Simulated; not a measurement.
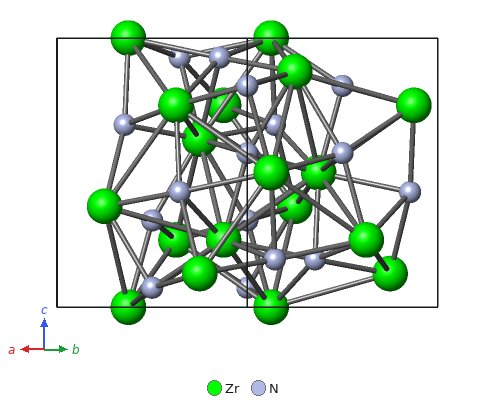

A ball-and-stick picture of a crystal structure, seen along [110]. The conventional unit cell is drawn as a box.

Lattice: a = 6.649 Å, b = 6.649 Å, c = 6.649 Å, α = 90.00°, β = 90.00°, γ = 90.00°.

The composition is Zr₃N₄.

What kind of lattice is this?

Body-centred cubic.

Describe the environment of the N atoms.

Six Zr in a distorted octahedral arrangement at about 2.2 to 2.4 Å.

Describe the connectivity.

The bonds build a three-dimensional framework.

The model was built from a structure as deposited in the Crystallography Open Database. The cell was then strained or its atoms displaced on purpose. The atoms were relaxed in a fixed cell with DFT, PBE, plane-wave PAW, scalar-relativistic, frozen cores.

At this level of theory the cell isn't at rest (compressed, at 15 GPa), so its distances can differ from those at equilibrium, the more so the softer the solid.

Run time: the run behind this (14 atoms in its input) took 8.8 s of wall time on 4 threads of Intel Xeon 6975P-C (Granite Rapids), with a peak memory of 0.66 GiB. The host was shared, so the time is rough. The program was a development build.
